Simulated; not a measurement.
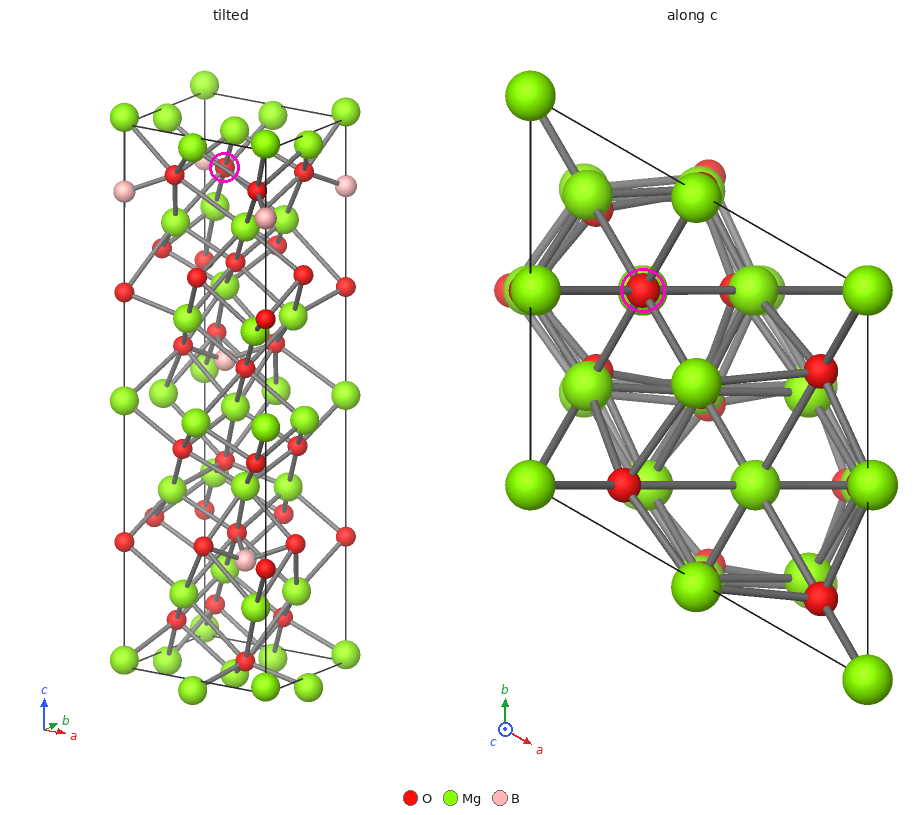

We look at a ball-and-stick model of the crystal slightly off an axis and along the c axis. The parallelepiped is the drawn cell (a repeat of the simulation cell).

Bonds shown: B–O up to 1.74 Å, Mg–O up to 2.55 Å (cut-off distances).

The composition is Mg8BO8.

Question: Give the coordination environment of B.

Answer: Three O in a trigonal pyramidal arrangement.

Question: What is the environment of the ringed atom?

Answer: It is an oxygen atom, bonded to six Mg in an octahedral arrangement.

Question: In how many dimensions do the bonds extend?

Answer: The bonds build a three-dimensional framework.

Origin of the cell: a structure listed in the Materials Project, repeated into a supercell with a point defect put in. Later steps of the study changed the cell or its atoms. It was set up as input for a calculation with the program.

The PBEsol path search behind this (17 atoms in its input) lasted 3.9 min of wall time on 4 threads of AMD EPYC 9R45 (Zen 5), with a peak memory of 0.99 GiB. The host was shared, and the program was a development build.
